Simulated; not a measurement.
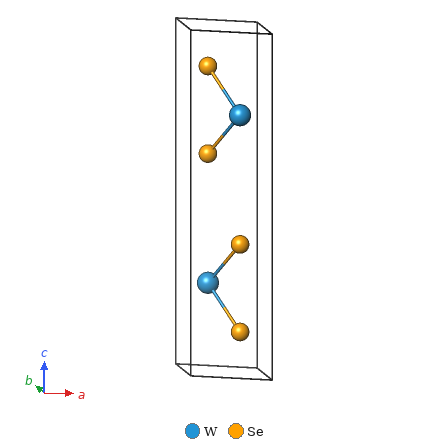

System: WSe₂, space group P6_3/mmc (No. 194). The picture shows the conventional cell.

Starting cell:
```
CELL_PARAMETERS angstrom
3.27110 0.00000 0.00000
-1.63550 2.83290 0.00000
0.00000 0.00000 13.22370
ATOMIC_POSITIONS crystal
W 0.66667 0.33333 0.75000
W 0.33333 0.66667 0.25000
Se 0.33333 0.66667 0.87660
Se 0.66667 0.33333 0.37660
Se 0.33333 0.66667 0.62340
Se 0.66667 0.33333 0.12340
```

Computed with an electronic-structure code: elements put in turn on all sites of one element of the given relaxed cell, each crystal relaxed again keeping its symmetry; energy over elements is per atom, over the elements' standard states; plane waves with PAW datasets, Γ-centred k mesh; energies extrapolated to zero smearing. Level: PBEsol.

```json
{"setting": "wave cutoff", "value": "420 eV"}
```

Crystals with magnetic elements were run with spin.

Predict the formation energies of the crystals made by putting other elements on the sites of W. The cases: Mo; V; Ta.

The lowest is Ta, at −0.8350 eV/atom; the next, V, is 0.1057 eV/atom higher.

```json
{"element in place of W": "Mo", "formation energy (eV/atom)": "-0.7179", "volume per atom (Å³)": "20.24"}
{"element in place of W": "V", "formation energy (eV/atom)": "-0.7293", "volume per atom (Å³)": "19.48"}
{"element in place of W": "Ta", "formation energy (eV/atom)": "-0.8350", "volume per atom (Å³)": "21.95"}
```

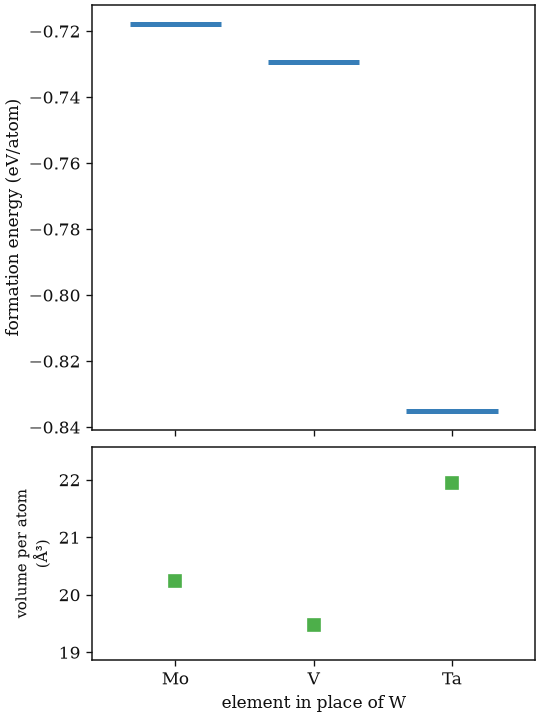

Limits of the calculation: another magnetic order may lie lower.

Run times: 4 timed runs behind this (PBEsol cell relaxation; inputs of 6 atoms) took 38 s to 2 min of wall time each, on one thread of Arm Neoverse V1 or Intel Xeon 6975P-C (Granite Rapids). Launch command: `dft run input.yaml --threads 1 --pin off --max-ram 2560MiB --backend cpu --events-out ev --progress --plain --runs-dir out`. The hosts were shared, and the program was a development build.
